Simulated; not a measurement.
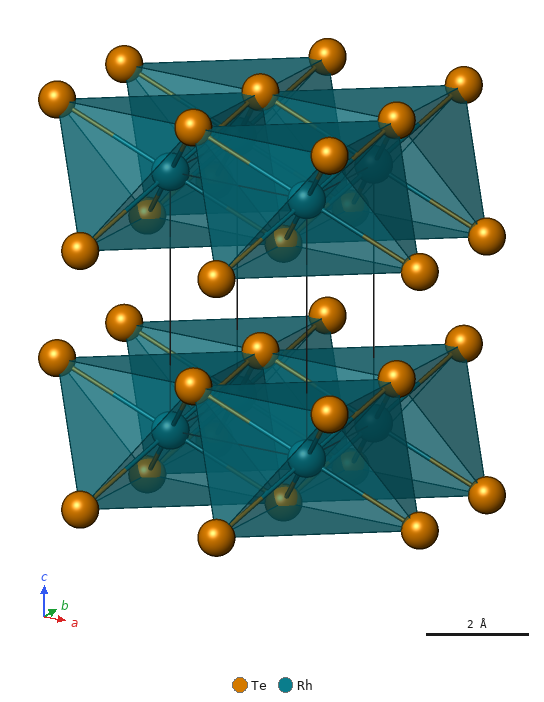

*The input geometry (polyhedral view of the cell of the calculation, seen slightly off an axis; polyhedra are completed across the faces of the cell).*

## Run report: RhTe2, geometry relaxation (part 1 of 2)

RhTe2 (P-3m1, 3 atoms in the cell), computed with DFT PBEsol, scalar-relativistic, plane waves, PAW, no spin polarisation.

The structure derives from an entry of the Crystallography Open Database. It belongs to a series of runs on one base structure; here: biaxial strain in the a-b plane, c and atoms relaxed: +4.0 %.

### Log
```
Engine: dft, aarch64-unknown-linux-gnu
Pseudopotentials: kind: paw
Pseudopotential: Te, paw, valence charge 16, recommended cutoff 420 eV (normal), Te.paw
Pseudopotential: Rh, paw, valence charge 17, recommended cutoff 420 eV (normal), Rh.paw
Functional definition: PBEsol
  exchange = pbesol_x
  correlation = pbesol_c
Crystal: 3 atoms, lattice volume = 74.085 Å³
Basis set: ecut = 420 eV, 1421 PW (Γ), exchange–correlation on 60×60×72 points (8 copies of the dense FFT grid, shifted against one another)
Bands: 30, of which v1, the nominal top of the filled ones, is band 25 counted from 1 (24 counted from 0)
Symmetry: 12 space group operations
Space group: P-3m1 (ITA 164), of the structure as read, at distance tolerance 4.2e-5 Å
k-points: 131 of 1152
Non-local potential: Te, projectors of the file, l = 0: 2, l = 1: 2, l = 2: 2, l = 3: 2
Non-local potential: Rh, projectors of the file, l = 0: 3, l = 1: 2, l = 2: 2, l = 3: 1
PAW form: soft (Blöchl's): semilocal exchange-correlation on the pseudo side does not see the compensation charge
PAW frozen core: Te, regenerated for the run's functional, and the local potential with it (the file was generated under x = pbe(κ = 0.804, μ = 0.2195149727645171), c = pbe(β = 0.06672455060314922))
PAW frozen core: Rh, regenerated for the run's functional, and the local potential with it (the file was generated under x = pbe(κ = 0.804, μ = 0.2195149727645171), c = pbe(β = 0.06672455060314922))
PAW one-centre angular grid: Te, 590 points (default); XC on 64 Gauss nodes
PAW one-centre angular grid: Rh, 590 points (default); XC on 64 Gauss nodes
Initial density: superposition of atomic densities (neutral atoms: chi_scale 0, normalization atom), corrected by the library's trained network
Initial wavefunctions: pseudopotential atomic-orbital guess
Functional: x = pbesol(κ = 0.804, μ = 0.12345679012345678), c = pbesol(β = 0.046)
SCF iter   1: F=—  HF=-20142.891841 eV  |F-HF|=—  |Δ(HF+E_count)|=         —  Δρ=3.45e-3  dr2=7.18e-3  ethr=1.77e-3  ⟨swp⟩=6.2  Hψ=16856  notcnv=0
preconditioner: auto → LDOS  [metal: Δε(μ)=0.009 eV  Ē_g=8.505 eV  σ=0.100 eV  W_gap=0.05  n_scr=22 (ndim 8)  ℏωp=19.8 eV  f_vac=0.015  D(μ)=1.88/eV (n_scr^D=8)  β→1.0]
SCF iter   2: F=—  HF=-20142.891983 eV  |F-HF|=—  |Δ(HF+E_count)|=   1.43e-4  Δρ=2.30e-3  dr2=4.38e-3  ethr=1.47e-5  ⟨swp⟩=2.0  Hψ=7967  notcnv=0  defer=44
SCF iter   3: F=—  HF=-20142.890353 eV  |F-HF|=—  |Δ(HF+E_count)|=   1.63e-3  Δρ=5.76e-4  dr2=2.82e-4  ethr=8.95e-6  ⟨swp⟩=2.0  Hψ=6463  notcnv=0  defer=44
SCF iter   4: F=—  HF=-20142.890299 eV  |F-HF|=—  |Δ(HF+E_count)|=   5.48e-5  Δρ=1.48e-4  dr2=2.29e-5  ethr=5.75e-7  ⟨swp⟩=2.0  Hψ=6459  notcnv=0  defer=44
SCF iter   5: F=—  HF=-20142.890294 eV  |F-HF|=—  |Δ(HF+E_count)|=   4.68e-6  Δρ=3.33e-5  dr2=6.40e-7  ethr=4.68e-8  ⟨swp⟩=2.6  Hψ=6347  notcnv=0  defer=44
SCF iter   6: F=-20142.890294 eV  HF=-20142.890294 eV  |F-HF|=2.94e-8  |Δ(HF+E_count)|=   4.66e-8  Δρ=8.86e-6  dr2=5.17e-8  ethr=2.04e-10  ⟨swp⟩=9.5  Hψ=17945  notcnv=0
SCF 1 converged in 6 iterations: F = -20142.890294 eV  dr2 = 5.17e-8
  greatest PAW one-centre occupation: 1.000 electrons in one spin orbital (limit 2), on the Rh atom at site 2 (counted from 0), in its partial waves of l = 0
relax step   1: F+E_penalty+E_count = -20142.89029396 eV  Δ(F+E_penalty+E_count) = +0.000e0 eV  max|allowed force component| = 3.500e-1 eV/Å  Δτ_max = 0.0000 Å  P = -5.286 GPa  Ω = 74.085 Å³  fix = [a, b, gamma]  reactions: a -6.669, b -6.669 GPa  (6 SCF iters, dr2 threshold 1.00e-7 eV, accepted)
Crystal: 3 atoms, lattice volume = 72.862 Å³
Basis set: ecut = 420 eV, 1397 PW (Γ), exchange–correlation on 60×60×72 points (8 copies of the dense FFT grid, shifted against one another)
Initial density: handed on by an earlier stage of this run
Initial wavefunctions: those handed on with the density
iter 1 solved again at ethr=6.68e-5 eV; its pass at ethr=3.10e-3 eV (dr2=3.27e-2 eV) is discarded
SCF iter   1: F=—  HF=-20142.823987 eV  |F-HF|=—  |Δ(HF+E_count)|=         —  Δρ=7.85e-3  dr2=3.24e-2  ethr=6.68e-5  ⟨swp⟩=1.3  Hψ=22168  notcnv=0
preconditioner: auto → LDOS  [metal: Δε(μ)=0.040 eV  Ē_g=8.837 eV  σ=0.100 eV  W_gap=0.22  n_scr=22 (ndim 8)  ℏωp=19.9 eV  f_vac=0.017  D(μ)=1.42/eV (n_scr^D=8)  β→1.0]
SCF iter   2: F=—  HF=-20142.819260 eV  |F-HF|=—  |Δ(HF+E_count)|=   4.73e-3  Δρ=2.94e-3  dr2=6.92e-3  ethr=6.62e-5  ⟨swp⟩=2.2  Hψ=5466  notcnv=0
SCF iter   3: F=—  HF=-20142.818355 eV  |F-HF|=—  |Δ(HF+E_count)|=   9.05e-4  Δρ=1.48e-3  dr2=1.77e-3  ethr=1.41e-5  ⟨swp⟩=2.0  Hψ=6976  notcnv=0
SCF iter   4: F=—  HF=-20142.818070 eV  |F-HF|=—  |Δ(HF+E_count)|=   2.86e-4  Δρ=3.18e-4  dr2=7.54e-5  ethr=3.61e-6  ⟨swp⟩=2.1  Hψ=4585  notcnv=0
SCF iter   5: F=—  HF=-20142.818056 eV  |F-HF|=—  |Δ(HF+E_count)|=   1.36e-5  Δρ=5.58e-5  dr2=2.61e-6  ethr=1.54e-7  ⟨swp⟩=3.0  Hψ=7221  notcnv=0
SCF iter   6: F=-20142.818056 eV  HF=-20142.818056 eV  |F-HF|=1.85e-8  |Δ(HF+E_count)|=   2.85e-7  Δρ=1.11e-5  dr2=9.41e-8  ethr=6.12e-10  ⟨swp⟩=7.1  Hψ=17416  notcnv=0
SCF 2 converged in 6 iterations: F = -20142.818056 eV  dr2 = 9.41e-8
relax step   2: F+E_penalty+E_count = -20142.81805582 eV  Δ(F+E_penalty+E_count) = +7.224e-2 eV  max|allowed force component| = 9.329e-1 eV/Å  Δτ_max = 0.1283 Å  P = +1.426 GPa  Ω = 72.862 Å³  energy of the carried Pulay correction = +3.396e-4 eV  fix = [a, b, gamma]  (6 SCF iters, dr2 threshold 3.00e-7 eV, rejected (line search))
Crystal: 3 atoms, lattice volume = 72.903 Å³
iter 1 solved again at ethr=3.90e-5 eV; its pass at ethr=3.10e-3 eV (dr2=1.91e-2 eV) is discarded
SCF iter   1: F=—  HF=-20142.913798 eV  |F-HF|=—  |Δ(HF+E_count)|=         —  Δρ=6.23e-3  dr2=2.20e-2  ethr=3.90e-5  ⟨swp⟩=1.4  Hψ=18643  notcnv=0
preconditioner: auto → Kerker (q_TF=auto, 2.553 Å⁻¹)  [metal: Δε(μ)=0.009 eV  Ē_g=8.611 eV  σ=0.100 eV  W_gap=0.05  n_scr=22 (ndim 8)  ℏωp=19.9 eV  f_vac=0.009  D(μ)=1.77/eV (n_scr^D=8)]
SCF iter   2: F=—  HF=-20142.911898 eV  |F-HF|=—  |Δ(HF+E_count)|=   1.90e-3  Δρ=3.32e-3  dr2=8.02e-3  ethr=3.90e-5  ⟨swp⟩=1.0  Hψ=3930  notcnv=0
SCF iter   3: F=—  HF=-20142.910732 eV  |F-HF|=—  |Δ(HF+E_count)|=   1.17e-3  Δρ=5.67e-4  dr2=3.45e-4  ethr=1.64e-5  ⟨swp⟩=1.1  Hψ=3947  notcnv=0
SCF iter   4: F=—  HF=-20142.910698 eV  |F-HF|=—  |Δ(HF+E_count)|=   3.42e-5  Δρ=1.56e-4  dr2=1.93e-5  ethr=7.04e-7  ⟨swp⟩=2.0  Hψ=5147  notcnv=0
SCF iter   5: F=—  HF=-20142.910706 eV  |F-HF|=—  |Δ(HF+E_count)|=   8.30e-6  Δρ=5.98e-5  dr2=4.05e-6  ethr=3.95e-8  ⟨swp⟩=2.4  Hψ=6698  notcnv=0
SCF iter   6: F=—  HF=-20142.910707 eV  |F-HF|=—  |Δ(HF+E_count)|=   4.60e-7  Δρ=2.09e-5  dr2=3.01e-7  ethr=8.27e-9  ⟨swp⟩=2.3  Hψ=5216  notcnv=0
SCF iter   7: F=—  HF=-20142.910707 eV  |F-HF|=—  |Δ(HF+E_count)|=   2.63e-8  Δρ=6.70e-6  dr2=6.04e-8  ethr=6.15e-10  ⟨swp⟩=2.6  Hψ=6449  notcnv=0
SCF iter   8: F=—  HF=-20142.910707 eV  |F-HF|=—  |Δ(HF+E_count)|=   2.31e-9  Δρ=2.79e-6  dr2=8.48e-9  ethr=1.23e-10  ⟨swp⟩=2.5  Hψ=6649  notcnv=0
SCF iter   9: F=—  HF=-20142.910707 eV  |F-HF|=—  |Δ(HF+E_count)|=   2.03e-9  Δρ=1.02e-6  dr2=8.59e-10  ethr=1.73e-11  ⟨swp⟩=2.0  Hψ=5039  notcnv=0
SCF iter  10: F=—  HF=-20142.910707 eV  |F-HF|=—  |Δ(HF+E_count)|=  1.49e-10  Δρ=2.28e-7  dr2=4.15e-11  ethr=1.75e-12  ⟨swp⟩=2.0  Hψ=5269  notcnv=0
SCF iter  11: F=—  HF=-20142.910707 eV  |F-HF|=—  |Δ(HF+E_count)|=  3.64e-12  Δρ=7.53e-8  dr2=5.14e-12  ethr=1.00e-12  ⟨swp⟩=1.0  Hψ=3930  notcnv=0
SCF iter  12: F=-20142.910707 eV  HF=-20142.910707 eV  |F-HF|=3.64e-12  |Δ(HF+E_count)|=  1.09e-11  Δρ=2.49e-8  dr2=4.36e-13  ethr=1.00e-12  ⟨swp⟩=5.7  Hψ=15317  notcnv=0
SCF 3 converged in 12 iterations: F = -20142.910707 eV  dr2 = 4.36e-13
relax step   3: F+E_penalty+E_count = -20142.91070655 eV  Δ(F+E_penalty+E_count) = -2.041e-2 eV  max|allowed force component| = 4.352e-2 eV/Å  Δτ_max = 0.0228 Å  P = -3.351 GPa  Ω = 72.903 Å³  energy of the carried Pulay correction = +3.283e-4 eV  fix = [a, b, gamma]  reactions: a -4.799, b -4.799 GPa  (12 SCF iters, accepted)
Crystal: 3 atoms, lattice volume = 72.451 Å³
iter 1 solved again at ethr=2.98e-7 eV; its pass at ethr=3.10e-3 eV (dr2=1.46e-4 eV) is discarded
SCF iter   1: F=—  HF=-20142.911318 eV  |F-HF|=—  |Δ(HF+E_count)|=         —  Δρ=3.98e-4  dr2=5.58e-5  ethr=2.98e-7  ⟨swp⟩=3.0  Hψ=21536  notcnv=0
preconditioner: auto → Kerker (q_TF=auto, 2.556 Å⁻¹)  [metal: Δε(μ)=0.005 eV  Ē_g=8.654 eV  σ=0.100 eV  W_gap=0.03  n_scr=22 (ndim 8)  ℏωp=20.0 eV  f_vac=0.009  D(μ)=1.72/eV (n_scr^D=8)]
SCF iter   2: F=—  HF=-20142.911317 eV  |F-HF|=—  |Δ(HF+E_count)|=   1.17e-6  Δρ=2.27e-4  dr2=2.29e-5  ethr=1.14e-7  ⟨swp⟩=1.0  Hψ=3930  notcnv=0
SCF iter   3: F=—  HF=-20142.911315 eV  |F-HF|=—  |Δ(HF+E_count)|=   2.13e-6  Δρ=3.23e-5  dr2=1.34e-6  ethr=4.67e-8  ⟨swp⟩=2.4  Hψ=5601  notcnv=0
iter 4 did not close the SCF: its close was put off for the readings that it lacked (scf_convergence_deferred on its scf_iter line)
SCF iter   4: F=-20142.911315 eV  HF=-20142.911315 eV  |F-HF|=1.53e-8  |Δ(HF+E_count)|=   6.99e-8  Δρ=1.27e-5  dr2=1.46e-7  ethr=2.74e-9  ⟨swp⟩=2.0  Hψ=5101  notcnv=0
iter 5 did not close the SCF: its close was put off for the readings that it lacked (scf_convergence_deferred on its scf_iter line)
SCF iter   5: F=-20142.911315 eV  HF=-20142.911315 eV  |F-HF|=3.49e-10  |Δ(HF+E_count)|=   5.48e-9  Δρ=3.92e-6  dr2=1.26e-8  ethr=2.99e-10  ⟨swp⟩=2.3  Hψ=6413  notcnv=0
SCF iter   6: F=-20142.911315 eV  HF=-20142.911315 eV  |F-HF|=1.09e-10  |Δ(HF+E_count)|=  6.44e-10  Δρ=1.41e-6  dr2=2.88e-9  ethr=2.57e-11  ⟨swp⟩=1.9  Hψ=12454  notcnv=0
SCF 4 converged in 6 iterations: F = -20142.911315 eV  dr2 = 2.88e-9
relax step   4: F+E_penalty+E_count = -20142.91131503 eV  Δ(F+E_penalty+E_count) = -6.085e-4 eV  max|allowed force component| = 1.001e-2 eV/Å  Δτ_max = 0.0008 Å  P = -2.925 GPa  Ω = 72.451 Å³  energy of the carried Pulay correction = +4.552e-4 eV  fix = [a, b, gamma]  reactions: a -4.430, b -4.430 GPa  (6 SCF iters, dr2 threshold 3.00e-7 eV, accepted)
Crystal: 3 atoms, lattice volume = 72.565 Å³
iter 1 solved again at ethr=2.51e-8 eV; its pass at ethr=3.10e-3 eV (dr2=1.23e-5 eV) is discarded
SCF iter   1: F=—  HF=-20142.911336 eV  |F-HF|=—  |Δ(HF+E_count)|=         —  Δρ=1.21e-4  dr2=6.07e-6  ethr=2.51e-8  ⟨swp⟩=3.0  Hψ=20595  notcnv=0
preconditioner: auto → Kerker (q_TF=auto, 2.555 Å⁻¹)  [metal: Δε(μ)=0.008 eV  Ē_g=8.653 eV  σ=0.100 eV  W_gap=0.04  n_scr=22 (ndim 8)  ℏωp=20.0 eV  f_vac=0.009  D(μ)=1.72/eV (n_scr^D=8)]
SCF iter   2: F=—  HF=-20142.911336 eV  |F-HF|=—  |Δ(HF+E_count)|=   5.86e-7  Δρ=6.50e-5  dr2=1.80e-6  ethr=1.24e-8  ⟨swp⟩=1.0  Hψ=3930  notcnv=0
SCF iter   3: F=—  HF=-20142.911336 eV  |F-HF|=—  |Δ(HF+E_count)|=   1.04e-7  Δρ=9.11e-6  dr2=5.35e-8  ethr=3.67e-9  ⟨swp⟩=2.3  Hψ=4988  notcnv=0
iter 4 did not close the SCF: its close was put off for the readings that it lacked (scf_convergence_deferred on its scf_iter line)
SCF iter   4: F=-20142.911336 eV  HF=-20142.911336 eV  |F-HF|=3.89e-10  |Δ(HF+E_count)|=   2.47e-9  Δρ=2.61e-6  dr2=3.63e-9  ethr=1.09e-10  ⟨swp⟩=2.4  Hψ=6104  notcnv=0
iter 5 did not close the SCF: its close was put off for the readings that it lacked (scf_convergence_deferred on its scf_iter line)
SCF iter   5: F=-20142.911336 eV  HF=-20142.911336 eV  |F-HF|=1.13e-10  |Δ(HF+E_count)|=  7.24e-10  Δρ=8.16e-7  dr2=5.93e-10  ethr=7.40e-12  ⟨swp⟩=2.4  Hψ=6260  notcnv=0
SCF iter   6: F=-20142.911336 eV  HF=-20142.911336 eV  |F-HF|=2.18e-11  |Δ(HF+E_count)|=  3.64e-11  Δρ=3.01e-7  dr2=5.24e-11  ethr=1.21e-12  ⟨swp⟩=2.0  Hψ=12510  notcnv=0
SCF 5 converged in 6 iterations: F = -20142.911336 eV  dr2 = 5.24e-11
relax step   5: F+E_penalty+E_count = -20142.91133607 eV  Δ(F+E_penalty+E_count) = -2.104e-5 eV  max|allowed force component| = 4.383e-4 eV/Å  Δτ_max = 0.0021 Å  P = -2.960 GPa  Ω = 72.565 Å³  energy of the carried Pulay correction = +4.231e-4 eV  fix = [a, b, gamma]  reactions: a -4.441, b -4.441 GPa  (6 SCF iters, dr2 threshold 1.83e-8 eV, accepted)
Initial wavefunctions: pseudopotential atomic-orbital guess (no wavefunctions were taken with the density)
iter 1 solved again at ethr=9.67e-8 eV; its pass at ethr=3.10e-3 eV (dr2=4.74e-5 eV) is discarded
SCF iter   1: F=—  HF=-20142.910913 eV  |F-HF|=—  |Δ(HF+E_count)|=         —  Δρ=3.46e-5  dr2=1.19e-7  ethr=9.67e-8  ⟨swp⟩=3.9  Hψ=27600  notcnv=0
preconditioner: auto → Kerker (q_TF=auto, 2.555 Å⁻¹)  [metal: Δε(μ)=0.008 eV  Ē_g=8.653 eV  σ=0.100 eV  W_gap=0.05  n_scr=22 (ndim 8)  ℏωp=20.0 eV  f_vac=0.009  D(μ)=1.72/eV (n_scr^D=8)]
SCF iter   2: F=—  HF=-20142.910914 eV  |F-HF|=—  |Δ(HF+E_count)|=   9.36e-7  Δρ=1.74e-5  dr2=2.89e-8  ethr=2.44e-10  ⟨swp⟩=2.1  Hψ=6900  notcnv=0
SCF iter   3: F=—  HF=-20142.910914 eV  |F-HF|=—  |Δ(HF+E_count)|=   3.84e-8  Δρ=3.12e-6  dr2=1.75e-9  ethr=5.91e-11  ⟨swp⟩=2.3  Hψ=7058  notcnv=0
SCF iter   4: F=—  HF=-20142.910914 eV  |F-HF|=—  |Δ(HF+E_count)|=   1.10e-9  Δρ=2.87e-7  dr2=5.75e-11  ethr=3.58e-12  ⟨swp⟩=2.0  Hψ=5288  notcnv=0
SCF iter   5: F=—  HF=-20142.910914 eV  |F-HF|=—  |Δ(HF+E_count)|=  1.46e-11  Δρ=9.28e-8  dr2=8.37e-12  ethr=1.00e-12  ⟨swp⟩=1.0  Hψ=3930  notcnv=0
iter 6 did not close the SCF: its close was put off for the readings that it lacked (scf_convergence_deferred on its scf_iter line)
SCF iter   6: F=-20142.910914 eV  HF=-20142.910914 eV  |F-HF|=7.28e-12  |Δ(HF+E_count)|=  7.28e-12  Δρ=2.22e-8  dr2=7.70e-13  ethr=1.00e-12  ⟨swp⟩=1.0  Hψ=3930  notcnv=0
iter 7 did not close the SCF: its close was put off for the readings that it lacked (scf_convergence_deferred on its scf_iter line)
SCF iter   7: F=-20142.910914 eV  HF=-20142.910914 eV  |F-HF|=3.64e-12  |Δ(HF+E_count)|=    0.00e0  Δρ=8.65e-9  dr2=1.21e-13  ethr=1.00e-12  ⟨swp⟩=1.0  Hψ=3930  notcnv=0
iter 8 did not close the SCF: its close was put off for the readings that it lacked (scf_convergence_deferred on its scf_iter line)
SCF iter   8: F=-20142.910914 eV  HF=-20142.910914 eV  |F-HF|=3.64e-12  |Δ(HF+E_count)|=    0.00e0  Δρ=2.92e-9  dr2=5.03e-15  ethr=1.00e-12  ⟨swp⟩=1.0  Hψ=3930  notcnv=0
iter 9 did not close the SCF: its close was put off for the readings that it lacked (scf_convergence_deferred on its scf_iter line)
SCF iter   9: F=-20142.910914 eV  HF=-20142.910914 eV  |F-HF|=7.28e-12  |Δ(HF+E_count)|=  7.28e-12  Δρ=9.22e-10  dr2=5.88e-16  ethr=1.00e-12  ⟨swp⟩=1.0  Hψ=3930  notcnv=0
SCF iter  10: F=-20142.910914 eV  HF=-20142.910914 eV  |F-HF|=7.28e-12  |Δ(HF+E_count)|=  7.28e-12  Δρ=3.71e-10  dr2=1.39e-16  ethr=1.00e-12  ⟨swp⟩=2.7  Hψ=9953  notcnv=0
SCF 6 converged in 10 iterations: F = -20142.910914 eV  dr2 = 1.39e-16
relax step   6: F+E_penalty+E_count = -20142.91091374 eV  Δ(F+E_penalty+E_count) = +4.223e-4 eV  max|allowed force component| = 4.396e-4 eV/Å  Δτ_max = 0.0000 Å  P = -2.958 GPa  Ω = 72.565 Å³  fix = [a, b, gamma]  reactions: a -4.439, b -4.439 GPa  stress off target by 2.07e-3 GPa on what of the cell is left free  SCF on the basis re-selected at this cell (its energy is not comparable with the rows above)  (10 SCF iters)
```

The PBEsol cell relaxation behind this (3 atoms in its input) took 1.7 min of wall time on one thread (processor not recorded). The command was `dft run input.yaml --threads 1 --pin off --max-ram 1331MiB --backend cpu --events-out ev --progress --plain --runs-dir out`. The program was a development build.
